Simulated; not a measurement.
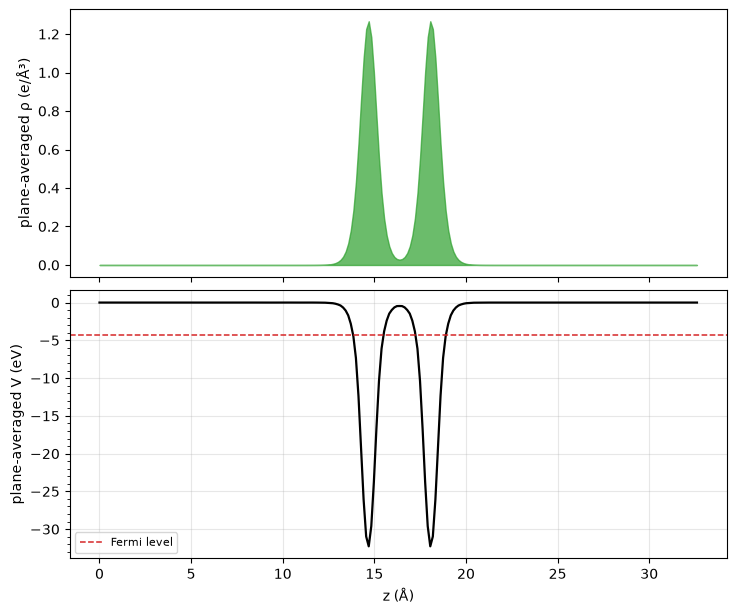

Figure. C (slab). Plane average of the electrostatic potential energy of an electron and of the valence charge density (pseudo) across the slab.

Changed on purpose from its base cell (strain along x +0.008, atoms relaxed).

These are results of DFT PBE+D3(BJ), scalar-relativistic, plane waves, PAW, not measurements.

The density is the valence pseudo-density of a PAW calculation; it isn't the true density close to the nuclei.

Question: How far above the Fermi level of the calculation is the vacuum level?

Answer: 4.3 eV.

Question: How thick is the slab, and how wide the vacuum?

Answer: The outermost nuclei are 3.4 Å apart, in 2 atomic planes; the rest of the cell's height, 29.3 Å, is vacuum.

The PBE+D3(BJ) relaxation behind this (4 atoms in its input) needed 2 min on one thread of Arm Neoverse V2, with a peak memory of 0.53 GiB. The host was shared, and the program was a development build.
